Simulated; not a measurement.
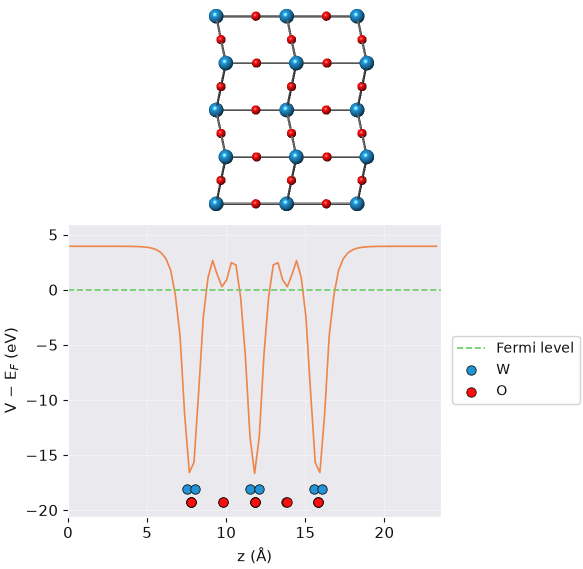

Plane-averaged electrostatic potential energy of an electron across the slab; circles at the bottom mark the heights of the atoms. The structure is drawn too.

System: a (001) slab cut from WO$_{3}$ (P4/nmm), of composition W$_{3}$O$_{8}$ (not the bulk's), ended by W planes, 22 atoms in the cell.

```xyz
22
Lattice="5.3430 0.0000 0.0000 0.0000 5.3430 0.0000 0.0000 0.0000 23.5803" Properties=species:S:1:pos:R:3 pbc="T T T"
W     2.6715    0.0000    7.5000
O     4.0072    1.3357    7.7756
O     1.3357    1.3357    7.7756
O     1.3357    4.0072    7.7756
O     4.0072    4.0072    7.7756
W     0.0000    2.6715    8.0511
O     2.6715    0.0000    9.7629
O     0.0000    2.6715    9.8028
W     2.6715    0.0000   11.5146
O     4.0072    1.3357   11.7902
O     1.3357    1.3357   11.7902
O     1.3357    4.0072   11.7902
O     4.0072    4.0072   11.7902
W     0.0000    2.6715   12.0657
O     2.6715    0.0000   13.7775
O     0.0000    2.6715   13.8174
W     2.6715    0.0000   15.5292
O     4.0072    1.3357   15.8047
O     1.3357    1.3357   15.8047
O     1.3357    4.0072   15.8047
O     4.0072    4.0072   15.8047
W     0.0000    2.6715   16.0803
```

Method: DFT PBE, scalar-relativistic, plane waves, PAW, no spin polarisation, 5×5×3 k mesh, 420 eV cutoff.

**What is the work function?**

The work function is 3.94 eV, the same on both faces. The two vacuum levels agree, so the slab has no net dipole along its normal.

**How thick are slab and vacuum?**

The outermost atoms are 8.6 Å apart, which leaves 15.0 Å of vacuum in a cell 23.6 Å high.

The atoms aren't at rest in this cell (largest force 3.4 eV/Å), so the relaxed material can differ. Spin-orbit coupling is left out, which matters for W.

Cost: the PBE single point behind this (22 atoms in its input) took 29 s (wall time) on 2 threads of Intel Xeon 6975P-C (Granite Rapids), with a peak memory of 1.5 GiB. Command: `dft run input.yaml --threads 2 --pin off --max-ram 5120MiB --backend cpu --events-out ev --progress --plain --runs-dir out`. The host was shared with other jobs. The program was a development build.
